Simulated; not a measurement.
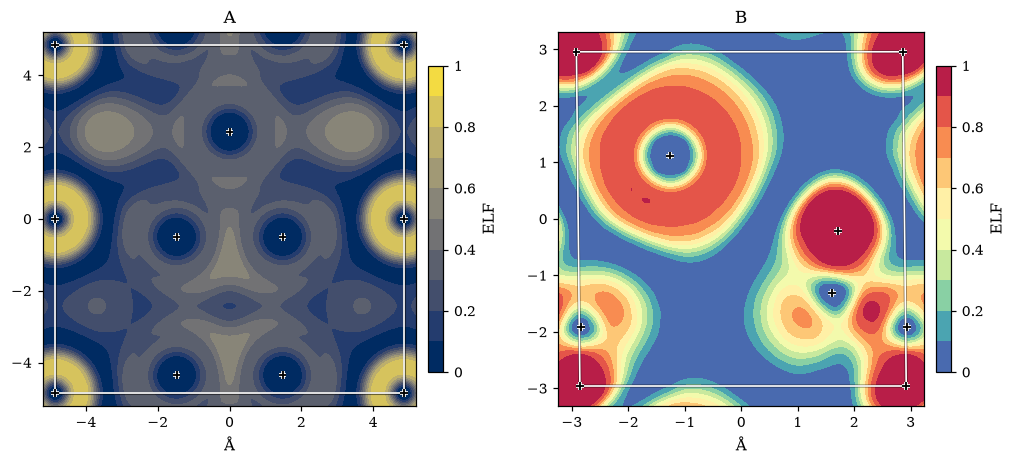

The electron localisation function of 2 systems, each on a plane through atoms (crosses mark nuclei in the plane).

Level of theory: DFT LDA, scalar-relativistic, plane waves, PAW.

System 1: H6PbCBr3N, the (010) plane of the conventional cell. Space group Pm; a cell that goes back to a database of computed crystals (as listed there, or changed since), not necessarily the ambient phase.

```xyz
12
Lattice="5.7766 0.0000 0.0337 0.0000 -5.7288 0.0000 -0.0272 0.0000 -5.9172" Properties=species:S:1:pos:R:3 pbc="T T T"
H     1.3073   -0.8475   -5.8413
H     0.7298    0.0000   -4.5207
H     4.6557   -0.9030   -5.8255
H     5.3370    0.0000   -1.3194
H     4.6557   -4.8258   -5.8255
H     1.3073   -4.8814   -5.8413
Pb    2.7313   -2.8644   -3.0152
C     5.2273    0.0000   -0.2249
Br    2.5498   -2.8644   -0.0781
Br    2.3808    0.0000   -2.6734
Br    5.5821   -2.8644   -3.4599
N     0.7547    0.0000   -5.5637
```

System 2: Sr3Sn13Ir4, the (100) plane of the conventional cell. Space group Pm-3n; a cell that goes back to a database of computed crystals (as listed there, or changed since), not necessarily the ambient phase; computed without spin polarisation.

```yaml
crystal:
  lattice:
    - [9.71002, 0.00000, 0.00000]
    - [0.00000, 9.71002, 0.00000]
    - [0.00000, 0.00000, 9.71002]
  atoms:
    - { symbol: Sr, position: [0.00000, 0.50000, 0.25000] }
    - { symbol: Sr, position: [0.50000, 0.75000, 0.00000] }
    - { symbol: Sr, position: [0.25000, 0.00000, 0.50000] }
    - { symbol: Sr, position: [0.00000, 0.50000, 0.75000] }
    - { symbol: Sr, position: [0.50000, 0.25000, 0.00000] }
    - { symbol: Sr, position: [0.75000, 0.00000, 0.50000] }
    - { symbol: Sn, position: [0.00000, 0.00000, 0.00000] }
    - { symbol: Sn, position: [0.50000, 0.50000, 0.50000] }
    - { symbol: Sn, position: [0.15221, 0.69851, 0.00000] }
    - { symbol: Sn, position: [0.30149, 0.00000, 0.15221] }
    - { symbol: Sn, position: [0.00000, 0.84779, 0.30149] }
    - { symbol: Sn, position: [0.84779, 0.30149, 0.00000] }
    - { symbol: Sn, position: [0.69851, 0.00000, 0.84779] }
    - { symbol: Sn, position: [0.00000, 0.15221, 0.69851] }
    - { symbol: Sn, position: [0.15221, 0.30149, 0.00000] }
    - { symbol: Sn, position: [0.30149, 0.00000, 0.84779] }
    - { symbol: Sn, position: [0.84779, 0.69851, 0.00000] }
    - { symbol: Sn, position: [0.69851, 0.00000, 0.15221] }
    - { symbol: Sn, position: [0.00000, 0.15221, 0.30149] }
    - { symbol: Sn, position: [0.00000, 0.84779, 0.69851] }
    - { symbol: Sn, position: [0.65221, 0.50000, 0.19851] }
    - { symbol: Sn, position: [0.80149, 0.65221, 0.50000] }
    - { symbol: Sn, position: [0.50000, 0.80149, 0.34779] }
    - { symbol: Sn, position: [0.34779, 0.50000, 0.80149] }
    - { symbol: Sn, position: [0.19851, 0.34779, 0.50000] }
    - { symbol: Sn, position: [0.50000, 0.19851, 0.65221] }
    - { symbol: Sn, position: [0.65221, 0.50000, 0.80149] }
    - { symbol: Sn, position: [0.80149, 0.34779, 0.50000] }
    - { symbol: Sn, position: [0.34779, 0.50000, 0.19851] }
    - { symbol: Sn, position: [0.19851, 0.65221, 0.50000] }
    - { symbol: Sn, position: [0.50000, 0.80149, 0.65221] }
    - { symbol: Sn, position: [0.50000, 0.19851, 0.34779] }
    - { symbol: Ir, position: [0.25000, 0.75000, 0.25000] }
    - { symbol: Ir, position: [0.75000, 0.25000, 0.75000] }
    - { symbol: Ir, position: [0.25000, 0.25000, 0.75000] }
    - { symbol: Ir, position: [0.75000, 0.75000, 0.25000] }
    - { symbol: Ir, position: [0.75000, 0.25000, 0.25000] }
    - { symbol: Ir, position: [0.25000, 0.75000, 0.75000] }
    - { symbol: Ir, position: [0.75000, 0.75000, 0.75000] }
    - { symbol: Ir, position: [0.25000, 0.25000, 0.25000] }
```

Question: Which map belongs to which system?

Answer: Panel A is system 2, Sr3Sn13Ir4: the plane holds Sr and Sn. Sn–Sn (2.96 Å): the ELF reaches about 0.55 near the midpoint. Panel B is system 1, H6PbCBr3N: the plane holds H, C, Br and N. N–H (1.04 Å): the ELF climbs to about 1 towards the hydrogen, as it does in any bond to H (an ordinary covalent bond to hydrogen).

Wall time of the runs: LDA single point (12 atoms), 77 s on 8 threads of Intel Xeon at 2.5 GHz (Skylake/Cascade Lake); LDA cell relaxation (40 atoms), 4.3 min on 8 threads of Intel Xeon Platinum 8375C (Ice Lake). Launch command: `dft run input.yaml --threads 8 --pin off --max-ram 22528MiB --backend cpu --events-out ev --progress --plain --runs-dir out`. Each time covers all that its run computed. The hosts were shared with other jobs. The program was a development build.
